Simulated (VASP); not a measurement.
**TiAl2: geometry relaxation (part 2 of 3)**

Continued. System: TiAl2 (6 atoms in the cell). Method: Kohn-Sham DFT of a periodic cell, PBE, VASP PAW PBE potentials, recommended, no spin polarisation (VASP 6.6.1); cutoff 600 eV, 6×6×6 k-mesh, Gaussian smearing of 0.1 eV. The structure derives from an entry of the Crystallography Open Database.

Geometry of the input (Å; fractional positions):
```
1.9795  -6.0472  0.0000
1.9795  6.0472  0.0000
0.0000  0.0000  4.0315
Ti 0.6490  0.3510  0.0000
Ti 0.3510  0.6490  0.0000
Al 0.0000  0.0000  0.0000
Al 0.8240  0.1760  0.5000
Al 0.1760  0.8240  0.5000
Al 0.5000  0.5000  0.5000
```

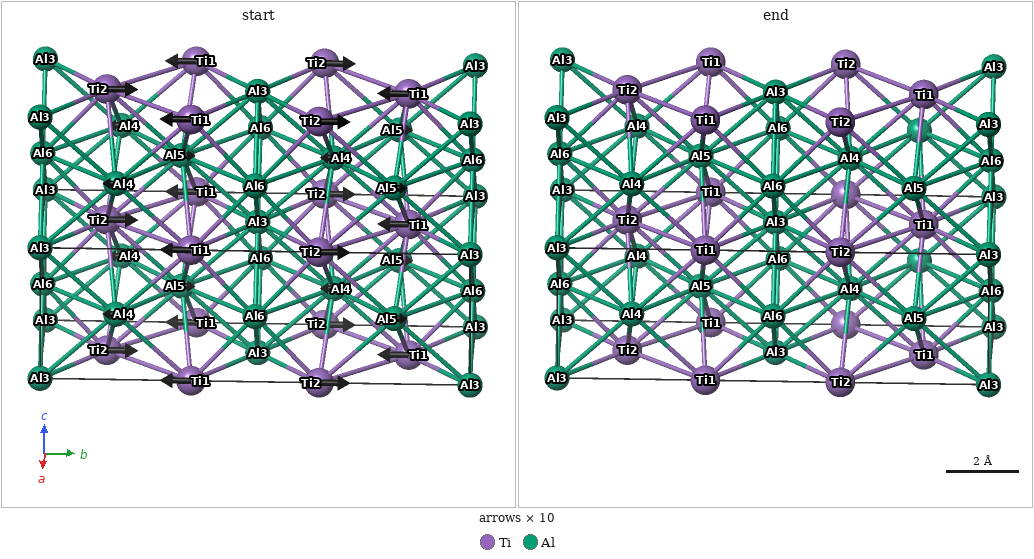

**Figure 1.** Before (left) and after (right) the relaxation, at one scale (ball-and-stick view of the cell 2 times as large as that of the calculation, set on its symmetry axes, repeated 1 × 1 × 2, seen at an oblique angle). The black arrows give the displacements (without the part carried along by the change of the cell), magnified 10 times. The energy falls by 89.5 meV per cell of the calculation in 5 geometry steps. Largest force component: 0.87 eV/Å at the start, 0.015 eV/Å at the end. The largest moves relative to the cell, 0.089 Å, are those of Ti1 and Ti2. Largest moves by element: Ti 0.089 Å, Al 0.038 Å. The drawn cell changes as follows: a 3.959 → 3.929 Å (−0.8 %), b 12.094 → 12.136 Å (+0.3 %), c 4.032 → 4.017 Å (−0.4 %); the volume changes by −0.8 %. Among the contacts that change: Ti1–Ti2 3.144 → 3.005 Å, Ti1–Al6 2.704 → 2.763 Å, Ti1–Al3 2.677 → 2.731 Å, Al4–Al5 2.669 → 2.713 Å. The space group stays Cmmm (No. 65). (Atoms are counted from 1 in the order of the input.)

Parts of OUTCAR
```
SYSTEM = TiAl2
   PREC = Accurate
   ENCUT = 600
   EDIFF = 1E-6
   ISMEAR = 0
   LREAL = .False.
   LASPH = .True.
   NELM = 100
   ISIF = 3
   GGA = PE
   IBRION = 2
   NSW = 100
   EDIFFG = -0.05

 ion  position               nearest neighbor table
   1  0.649  0.351  0.000-   3 2.68   3 2.68   6 2.70   6 2.70   5 2.84   5 2.84   5 2.84   5 2.84
                             4 2.92   4 2.92
   2  0.351  0.649  0.000-   3 2.68   3 2.68   6 2.70   6 2.70   4 2.84   4 2.84   4 2.84   4 2.84
                             5 2.92   5 2.92
   3  0.000  0.000  0.000-   1 2.68   2 2.68   1 2.68   2 2.68   6 2.83   6 2.83   6 2.83   6 2.83
                             4 2.93   4 2.93   5 2.93   5 2.93
   4  0.824  0.176  0.500-   5 2.67   5 2.67   2 2.84   2 2.84   2 2.84   2 2.84   6 2.91   6 2.91
                             1 2.92   1 2.92   3 2.93   3 2.93
   5  0.176  0.824  0.500-   4 2.67   4 2.67   1 2.84   1 2.84   1 2.84   1 2.84   6 2.91   6 2.91
                             2 2.92   2 2.92   3 2.93   3 2.93
   6  0.500  0.500  0.500-   1 2.70   2 2.70   1 2.70   2 2.70   3 2.83   3 2.83   3 2.83   3 2.83
                             5 2.91   4 2.91   5 2.91   4 2.91

  LATTYP: Found a base centered orthorhombic cell.
 ALAT       =     3.9591000000
 B/A-ratio  =     3.0548356950
 C/A-ratio  =     1.0182869844

  Lattice vectors:

 A1 = (   1.9795500000,  -6.0472000000,   0.0000000000)
 A2 = (   1.9795500000,   6.0472000000,   0.0000000000)
 A3 = (   0.0000000000,   0.0000000000,   4.0315000000)

Analysis of symmetry for initial positions (statically):
=====================================================================
 Subroutine PRICEL returns:
 Original cell was already a primitive cell.

 Routine SETGRP: Setting up the symmetry group for a
 base centered orthorhombic supercell.

 Subroutine GETGRP returns: Found  8 space group operations
 (whereof  8 operations were pure point group operations)
 out of a pool of  8 trial point group operations.

The static configuration has the point symmetry D_2h.

Analysis of symmetry for dynamics (positions and initial velocities):
=====================================================================
 Subroutine PRICEL returns:
 Original cell was already a primitive cell.

 Routine SETGRP: Setting up the symmetry group for a
 base centered orthorhombic supercell.

 Subroutine GETGRP returns: Found  8 space group operations
 (whereof  8 operations were pure point group operations)
 out of a pool of  8 trial point group operations.

The dynamic configuration has the point symmetry D_2h.

 Subroutine INISYM returns: Found  8 space group operations
 (whereof  8 operations are pure point group operations),
 and found     1 'primitive' translations

----------------------------------------------------------------------------------------

                                     Primitive cell

  volume of cell :      96.5200

  direct lattice vectors                    reciprocal lattice vectors
     1.979550000 -6.047200000  0.000000000     0.252582658 -0.082682895  0.000000000
     1.979550000  6.047200000  0.000000000     0.252582658  0.082682895  0.000000000
     0.000000000  0.000000000  4.031500000     0.000000000  0.000000000  0.248046633

  length of vectors
     6.362958906  6.362958906  4.031500000     0.265771443  0.265771443  0.248046633

  position of ions in fractional coordinates (direct lattice)
     0.649000000  0.351000000  0.000000000
     0.351000000  0.649000000  0.000000000
     0.000000000  0.000000000  0.000000000
     0.824000000  0.176000000  0.500000000
     0.176000000  0.824000000  0.500000000
     0.500000000  0.500000000  0.500000000

  ion indices of the primitive-cell ions
   primitive index   ion index
                 1           1
                 2           2
                 3           3
                 4           4
                 5           5
                 6           6

----------------------------------------------------------------------------------------

 KPOINTS: Automatic mesh

Automatic generation of k-mesh.
 Grid dimensions read from file:
 generate k-points for:    6    6    6

 Generating k-lattice:

  Cartesian coordinates                     Fractional coordinates (reciprocal lattice)
     0.042097110 -0.013780482  0.000000000     0.166666667 -0.000000000  0.000000000
     0.042097110  0.013780482  0.000000000    -0.000000000  0.166666667  0.000000000
     0.000000000  0.000000000  0.041341105     0.000000000  0.000000000  0.166666667

  Length of vectors
     0.044295241  0.044295241  0.041341105

  Shift w.r.t. Gamma in fractional coordinates (k-lattice)
     0.000000000  0.000000000  0.000000000

 Subroutine IBZKPT returns following result:
 ===========================================

 Found     52 irreducible k-points:

 Following reciprocal coordinates:
            Coordinates               Weight
  0.000000  0.000000  0.000000      1.000000
  0.166667  0.000000  0.000000      4.000000
  0.333333  0.000000  0.000000      4.000000
  0.500000  0.000000  0.000000      2.000000
  0.166667  0.166667  0.000000      2.000000
  0.333333  0.166667  0.000000      4.000000
  0.500000  0.166667  0.000000      4.000000
 -0.333333  0.166667  0.000000      4.000000
 -0.166667  0.166667  0.000000      2.000000
  0.333333  0.333333  0.000000      2.000000
  0.500000  0.333333  0.000000      4.000000
 -0.333333  0.333333  0.000000      2.000000
  0.500000  0.500000  0.000000      1.000000
  0.000000  0.000000  0.166667      2.000000
  0.166667  0.000000  0.166667      8.000000
  0.333333  0.000000  0.166667      8.000000
  0.500000  0.000000  0.166667      4.000000
  0.166667  0.166667  0.166667      4.000000
  0.333333  0.166667  0.166667      8.000000
  0.500000  0.166667  0.166667      8.000000
 -0.333333  0.166667  0.166667      8.000000
 -0.166667  0.166667  0.166667      4.000000
  0.333333  0.333333  0.166667      4.000000
  0.500000  0.333333  0.166667      8.000000
 [... further k-points ...]
   k-points           NKPTS =     52   k-points in BZ     NKDIM =     52   number of bands    NBANDS=     22
   number of dos      NEDOS =    301   number of ions     NIONS =      6
   total plane-waves  NPLWV =  93312
   dimension x,y,z NGX =    54 NGY =   54 NGZ =   32
   dimension x,y,z NGXF=   108 NGYF=  108 NGZF=   64
   ions per type =               2   4
   NGX,Y,Z   is equivalent  to a cutoff of  14.11, 14.11, 13.20 a.u.
   NGXF,Y,Z  is equivalent  to a cutoff of  28.22, 28.22, 26.39 a.u.
 SYSTEM =  TiAl2
   PREC   = accura    normal or accurate (medium, high low for compatibility)
   ISTART =      0    job   : 0-new  1-cont  2-samecut
   ICHARG =      2    charge: 1-file 2-atom 10-const
   ISPIN  =      1    spin polarized calculation?
   LNONCOLLINEAR =      F non collinear calculations
   LSORBIT =      F    spin-orbit coupling
   LASPH  =      T    aspherical Exc in radial PAW
   ENCUT  =  600.0 eV  44.10 Ry    6.64 a.u.  12.71 12.71  8.05*2*pi/ulx,y,z
   NELM   =    100;   NELMIN=  2; NELMDL= -5     # of ELM steps
   EDIFF  = 0.1E-05   stopping-criterion for ELM
   LREAL  =      F    real-space projection
   EDIFFG = -.5E-01   stopping-criterion for IOM
   NSW    =    100    number of steps for IOM
   IBRION =      2    ionic relax: 0-MD 1-quasi-New 2-CG
   NFREE  =      1    steps in history (QN), initial steepest desc. (CG)
   ISIF   =      3    stress and relaxation
   ISYM   =      2    0-nonsym 1-usesym 2-fastsym
   POTIM  = 0.5000    time-step for ionic-motion
   TEBEG  =    0.0;   TEEND  =   0.0 temperature during run
   PSTRESS=    0.0 pullay stress
   NELECT =      36.0000    total number of electrons
   NUPDOWN=      -1.0000    fix difference up-down
   EMIN   =  10.00;   EMAX   =-10.00  energy-range for DOS
   EFERMI =   0.00;   METHOD = LEGACY
   ISMEAR =     0;   SIGMA  =   0.10  broadening in eV -4-tet -1-fermi 0-gaus
   EFERMI_NEDOS =   21; number of points for ismear=-14 and -15
   IALGO  =     68    algorithm
   IMIX   =      4    mixing-type and parameters
     AMIX     =   0.40;   BMIX     =  1.00
     AMIX_MAG =   1.60;   BMIX_MAG =  1.00
  volume/ion in A,a.u.               =      16.09       108.56
  Fermi-wavevector in a.u.,A,eV,Ry     =   1.178428  2.226907 18.894320  1.388693
  Thomas-Fermi vector in A             =   2.314757
   LORBIT       =      0    0 simple, 1 ext, 2 COOP (PROOUT), +10 PAW based schemes
   GGA     = PE    functional components
   LHFCALC =     F    Hartree Fock is set to
   AEXX    =    0.0000 exact exchange contribution
   IVDW    =     0    specifies the selected vdW correction
   LEPSILON=     F    determine dielectric tensor
   LRPA    =     F    only Hartree local field effects (RPA)
 conjugate gradient relaxation of ions
 non-spin polarized calculation
 RMM-DIIS sequential band-by-band and
 Gauss-broadening in eV      SIGMA  =   0.10
  energy-cutoff  :      600.00
  volume of cell :       96.52
 maximum number of plane-waves:      3248
 NGX is ok and might be reduce to    54
   NGX = 25   NGY = 25   NGZ = 17

--------------------------------------- Ionic step        1  -------------------------------------------

 number of electron      36.0000000 magnetization

 Free energy of the ion-electron system (eV)
  ---------------------------------------------------
  ext. energy  EPLUGINS =         0.00000000
  ---------------------------------------------------
  free energy    TOTEN  =       -33.12818274 eV

  energy without entropy =      -33.11047955  energy(sigma->0) =      -33.11933114

------------------------ aborting loop because EDIFF is reached ----------------------------------------

  FORCE on cell =-STRESS in cart. coord.  units (eV):
  Direction    XX          YY          ZZ          XY          YZ          ZX
  --------------------------------------------------------------------------------------
  -------------------------------------------------------------------------------------
  Total       -0.1744059      0.9374932     -0.8417164     -0.0000000      0.0000000      0.0000000
  in kB       -2.8950387     15.5618510    -13.9720101     -0.0000000      0.0000000      0.0000000
  external PRESSURE =      -0.4350659 kB  Pullay stress =       0.0000000 kB

 VOLUME and BASIS-vectors are now :
 -----------------------------------------------------------------------------
  energy-cutoff  :      600.00
  volume of cell :       96.52
      direct lattice vectors                 reciprocal lattice vectors
     1.979550000 -6.047200000  0.000000000     0.252582658 -0.082682895  0.000000000
     1.979550000  6.047200000  0.000000000     0.252582658  0.082682895  0.000000000
     0.000000000  0.000000000  4.031500000     0.000000000  0.000000000  0.248046633

 POSITION                                       TOTAL-FORCE (eV/Angst)
 -----------------------------------------------------------------------------------
      1.97955     -1.80207      0.00000        -0.000000     -0.872784      0.000000
      1.97955      1.80207      0.00000        -0.000000      0.872784     -0.000000
      0.00000      0.00000      0.00000         0.000000      0.000000     -0.000000
      1.97955     -3.91859      2.01575        -0.000000     -0.205824     -0.000000
      1.97955      3.91859      2.01575        -0.000000      0.205824     -0.000000
      1.97955      0.00000      2.01575        -0.000000      0.000000     -0.000000
 -----------------------------------------------------------------------------------
    total drift:                                0.000000     -0.000000      0.000000

  FREE ENERGIE OF THE ION-ELECTRON SYSTEM (eV)
  ---------------------------------------------------
  free  energy   TOTEN  =       -33.1281827355 eV

  energy  without entropy=      -33.1104795538  energy(sigma->0) =      -33.11933114

--------------------------------------- Ionic step        2  -------------------------------------------

 number of electron      35.9999998 magnetization

------------------------ aborting loop because EDIFF is reached ----------------------------------------

  FORCE on cell =-STRESS in cart. coord.  units (eV):
  Direction    XX          YY          ZZ          XY          YZ          ZX
  --------------------------------------------------------------------------------------
  -------------------------------------------------------------------------------------
  Total       -0.4302372     -0.1261782     -0.2584256      0.0000000      0.0000000      0.0000000
  in kB       -7.1465804     -2.0959198     -4.2926542      0.0000000      0.0000000      0.0000000
  external PRESSURE =      -4.5117182 kB  Pullay stress =       0.0000000 kB

 VOLUME and BASIS-vectors are now :
 -----------------------------------------------------------------------------
  energy-cutoff  :      600.00
  volume of cell :       96.45
      direct lattice vectors                 reciprocal lattice vectors
     1.976774075 -6.092782948  0.000000000     0.252937352 -0.082064305  0.000000000
     1.976774075  6.092782948  0.000000000     0.252937352  0.082064305  0.000000000
     0.000000000  0.000000000  4.004215727     0.000000000  0.000000000  0.249736794

 POSITION                                       TOTAL-FORCE (eV/Angst)
 -----------------------------------------------------------------------------------
      1.97677     -1.85807      0.00000         0.000000     -0.406277      0.000000
      1.97677      1.85807      4.00422         0.000000      0.406277      0.000000
      1.97677     -6.09278      4.00422         0.000000     -0.000000      0.000000
      1.97677     -3.95813      2.00211         0.000000     -0.159793     -0.000000
      1.97677      3.95813      2.00211         0.000000      0.159793      0.000000
      1.97677      0.00000      2.00211        -0.000000     -0.000000      0.000000
 -----------------------------------------------------------------------------------
    total drift:                                0.000000      0.000000     -0.000000

  FREE ENERGIE OF THE ION-ELECTRON SYSTEM (eV)
  ---------------------------------------------------
  free  energy   TOTEN  =       -33.1929855029 eV

  energy  without entropy=      -33.1754400523  energy(sigma->0) =      -33.18421278

--------------------------------------- Ionic step        3  -------------------------------------------

 number of electron      35.9999995 magnetization

------------------------ aborting loop because EDIFF is reached ----------------------------------------

  FORCE on cell =-STRESS in cart. coord.  units (eV):
  Direction    XX          YY          ZZ          XY          YZ          ZX
  --------------------------------------------------------------------------------------
  -------------------------------------------------------------------------------------
  Total       -0.5021658     -0.8389645      0.2356156      0.0000000      0.0000000      0.0000000
  in kB       -8.3462187    -13.9439616      3.9160365      0.0000000      0.0000000      0.0000000
  external PRESSURE =      -6.1247146 kB  Pullay stress =       0.0000000 kB

 VOLUME and BASIS-vectors are now :
```

The PBE cell relaxation behind this (6 atoms in its input) took 29 min of wall time on one MPI rank of Intel Xeon 6975P-C (Granite Rapids). Launch command: `mpirun -np 1 vasp_std > vasp.out`. The host was shared with other jobs, which can slow a run.
